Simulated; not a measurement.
CaSe

The calculation's input:

```
crystal:
  lattice:
    - [0.0, 2.956, 2.956]
    - [2.956, 0.0, 2.956]
    - [2.956, 2.956, 0.0]
  atoms:
    - { symbol: Se, position: [0.497296, 0.485034, 0.499874] }
    - { symbol: Ca, position: [0.005185, 0.005618, -0.00701] }
hamiltonian:
  xc: pbe
  pseudopotentials: { kind: paw }
kpoints:
  mp_grid: { grid: [8, 8, 8] }
scf:
  occupations: { method: fermi_dirac, width: 0.05 }
output:
  forces: true
  stress: true
  eigenvalues: true
  write_density: true
  write_potential: true
  elf: true
  volumetric_format: npy
```

Run with:

```sh
dft run input.yaml --threads 2 --pin off --max-ram 5120MiB --backend cpu --events-out ev --progress --plain --runs-dir out
```

Below, planes, directions and counts refer to the conventional cell (a = 5.91 Å, b = 5.91 Å, c = 4.18 Å, α = 90.00°, β = 135.00°, γ = 90.00°).

Space group Cm (the run itself found P1); changed on purpose from its base cell (atoms moved at random by about 0.05 A).

Computed with an electronic-structure code, Kohn-Sham DFT of a periodic cell, PBE, built-in PAW.

The density is the valence pseudo-density of a PAW calculation; it isn't the true density close to the nuclei.

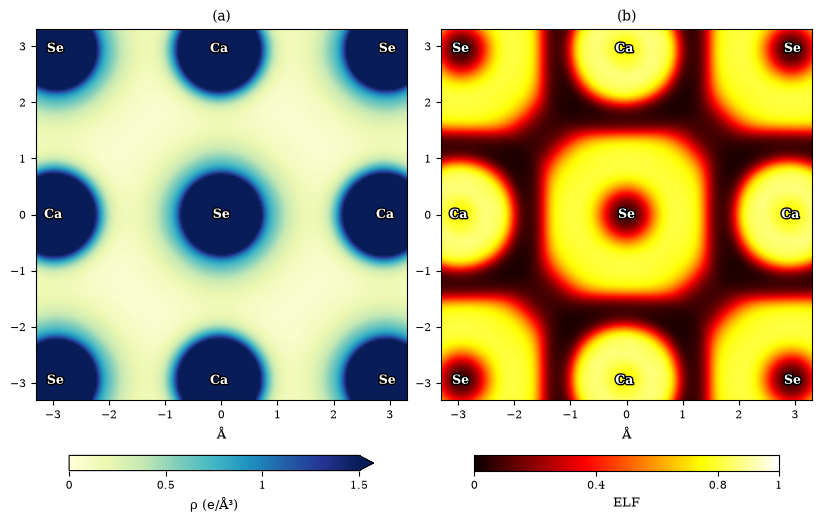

Figure 1. (a) valence charge density (pseudo); (b) electron localisation function on the (001) plane of the conventional cell.

What does the map show?

- The section cuts through Se and Ca sites.
- Ca–Se (2.92 Å): the density is about 0.2 e/Å³ at the midpoint, with its minimum of 0.17 e/Å³ about 1.3 Å from Ca; the ELF is about 0.35 at the midpoint: a closed-shell, largely ionic contact.
- Ca–Se (2.95 Å): the density is about 0.19 e/Å³ at the midpoint, with its minimum of 0.16 e/Å³ about 1.3 Å from Ca; the ELF is about 0.35 at the midpoint: a largely ionic contact.
- Between the atoms the lowest density in this plane is 0.05 e/Å³.
- The features right at Ca lie inside the PAW spheres, where the map follows smoothed inner orbitals and isn't to be read closely.

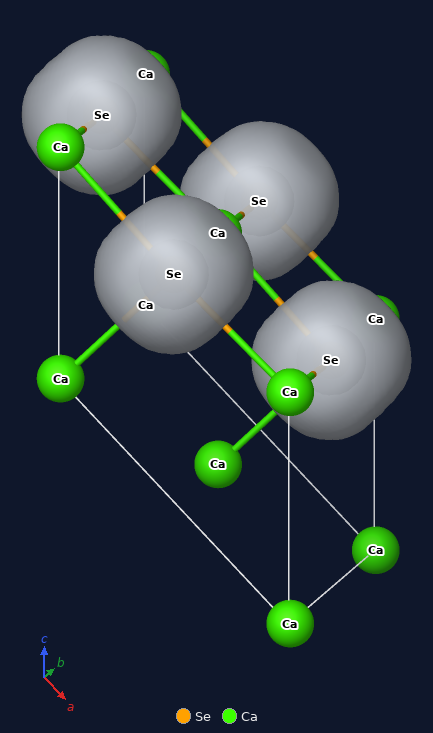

Figure 2. Isosurface of the electron localisation function at 0.7 (grey), seen slightly off an axis. Only the valence region is drawn (cores and ρ < 0.01 e/Å³ removed). Sticks mark near contacts.

Describe the localisation domains.

The surface consists of two regions wrapped around Se (the valence shell of each), counted in one cell of 4 atoms. Regions shared between cells count once.


Ca–Se (2.87 Å): the ELF is about 0.35 at the midpoint; a largely ionic contact.

Does the calculation give a band gap?

It is gapped, with a Kohn–Sham gap of 2.1 eV on the k-point mesh, an upper bound to the gap of this method.
